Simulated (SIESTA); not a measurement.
## TiRh: 7 runs along one coordinate

System: TiRh (P4/mmm, 2 atoms in the cell).
Method: Kohn-Sham DFT of a periodic cell, PBEsol, PseudoDojo 0.4 standard, converted to PSML, no spin polarisation (SIESTA 5.4.2).

The 7 runs differ only in the geometry, by an even scaling of the cell at fixed fractional positions. The structure derives from an entry of the Crystallography Open Database.

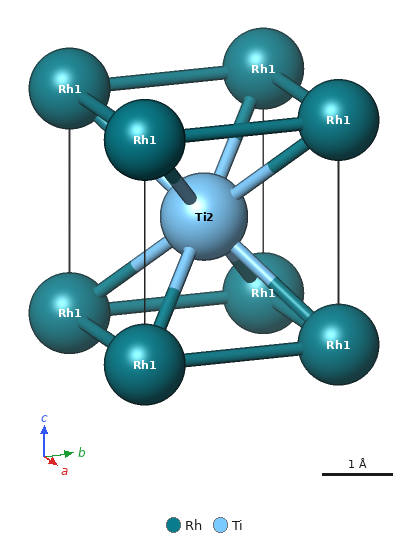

Figure 1. The structure of run 4 (ball-and-stick view of the cell of the calculation, seen slightly off an axis; atoms are numbered from 1 in the order of the input). An atom can appear more than once, as a periodic image.

### Input of run 4
```
SystemName                      TiRh
SystemLabel                     TiRh
NumberOfSpecies                 2
NumberOfAtoms                   2
%block ChemicalSpeciesLabel
  1  45 Rh
  2  22 Ti
%endblock ChemicalSpeciesLabel

LatticeConstant                 1.0 Ang
%block LatticeVectors
     2.9880000000     0.0000000000     0.0000000000
     0.0000000000     2.9880000000     0.0000000000
     0.0000000000     0.0000000000     3.3500000000
%endblock LatticeVectors
AtomicCoordinatesFormat         Fractional
%block AtomicCoordinatesAndAtomicSpecies
     0.0000000000     0.0000000000     0.0000000000  1  Rh
     0.5000000000     0.5000000000     0.5000000000  2  Ti
%endblock AtomicCoordinatesAndAtomicSpecies

%block kgrid.MonkhorstPack
    9   0   0  0.0
    0   9   0  0.0
    0   0   8  0.0
%endblock kgrid.MonkhorstPack
XC.Functional                   GGA
XC.Authors                      PBEsol
PAO.BasisSize                   DZP
PAO.EnergyShift                 0.003 Ry
Mesh.Cutoff                     800 Ry
OccupationFunction              FD
ElectronicTemperature           0.05 eV
MaxSCFIterations                120
SCF.MustConverge                false
SCF.Mixer.Method                Pulay
SCF.Mixer.Weight                0.25
SCF.Mixer.History               8
SCF.DM.Tolerance                5.0e-05
SCF.H.Tolerance                 1.0e-03 eV
WriteForces                     true
Charge.Mulliken                 end
Charge.Hirshfeld                end
Charge.Voronoi                  end
SaveRho                         true
SaveElectrostaticPotential      true
%block PAO.Basis
  Rh 5
  n=4 0 2
    2.902 0.000
  n=5 0 2
    8.361 0.000
  n=4 1 2
    3.313 0.000
  n=5 1 1
    8.361
  n=4 2 2
    5.613 0.000
  Ti 5
  n=3 0 2
    3.151 0.000
  n=4 0 2
    8.703 0.000
  n=3 1 2
    3.568 0.000
  n=4 1 1
    8.703
  n=3 2 2
    6.267 0.000
%endblock PAO.Basis
```

Command:
```bash
siesta TiRh.fdf > TiRh.out 2>&1
```

Run 5 has the same physical settings and fractional positions; its lattice vectors (Å) are:
```
   3.007789    0.000000    0.000000
   0.000000    3.007789    0.000000
   0.000000    0.000000    3.372186
```

### Results, with one run withheld

| run | volume per atom (Å³) | free energy per atom, from the lowest run given (meV) | pressure (GPa) |
| --- | --- | --- | --- |
| 1 | 14.057 | 9.53 | 7.49 |
| 2 | 14.356 | 0.40 | 2.53 |
| 3 | 14.656 | 0.00 | −1.97 |
| 4 | 14.955 | 7.29 | −5.83 |
| 5 | 15.254 | ? | ? |
| 6 | 15.553 | 42.11 | −12.53 |
| 7 | 15.852 | 68.06 | −15.25 |

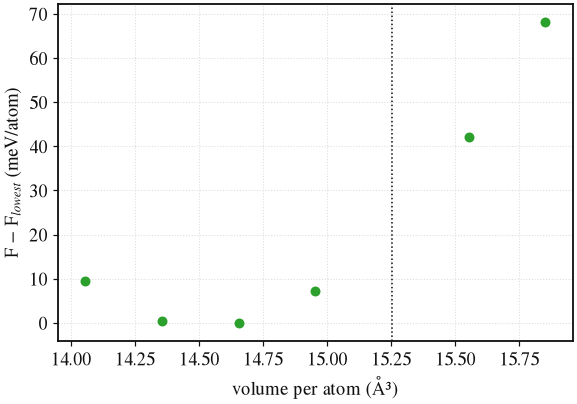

Figure 2. Free energy per atom of the runs given; the dotted line marks run 5.

Fit the runs given and predict run 5.

A cubic polynomial in V^(−2/3) (the Birch–Murnaghan form), fitted to the 6 runs given, misses them by at most 0.04 meV per atom. With x = V^(−2/3) − 0.16528 Å⁻², it reads F = 4.873 − 4175.7 x + 7.5748e+05 x² + 1.2122e+06 x³ (meV per atom). At run 5 it gives 21.61 meV per atom, and the run itself gives 21.60. The slope of the fit gives a pressure −dF/dV of −9.37 GPa there, and the run prints −9.36 GPa. The fit has its minimum at 14.520 Å³ per atom, where V d²F/dV² gives 212 GPa. Cell shape and fractional positions are held, so this is the stiffness under even scaling; the relaxed bulk modulus wasn't computed.

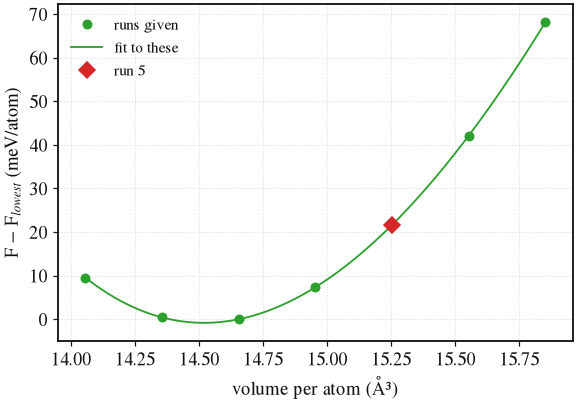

Figure 3. The fit and the withheld run.

### Some lines of the output (run 5)
```
[...]
outcell: Cell volume (Ang**3)        :     30.5075
stepf: Fermi-Dirac step function
siesta: Etot    =     -4794.935003
siesta: FreeEng =     -4794.956166
        iscf     Eharris(eV)        E_KS(eV)     FreeEng(eV)     dDmax    Ef(eV) dHmax(eV)
siesta: E_KS(eV) =            -4804.1998
siesta: E_KS - E_eggbox =     -4804.1998
siesta: Etot    =     -4804.199839
siesta: FreeEng =     -4804.221004
siesta:         Fermi =      -5.930203
siesta: Cell volume =         30.507468 Ang**3
    Orbital volume contribution        =           2.785931 eV
```

Notes: Points of doubt noted for this run: mulliken charges of long orbitals. With a small basis of atomic orbitals these values can differ much from converged plane-wave results.

Timing: 7 timed runs behind this (PBEsol single point; inputs of 2 atoms) needed 75 to 91 s of wall time each (median 82 s), on one thread of Intel Xeon Platinum 8488C (Sapphire Rapids). The hosts were shared with other jobs, which can slow a run.
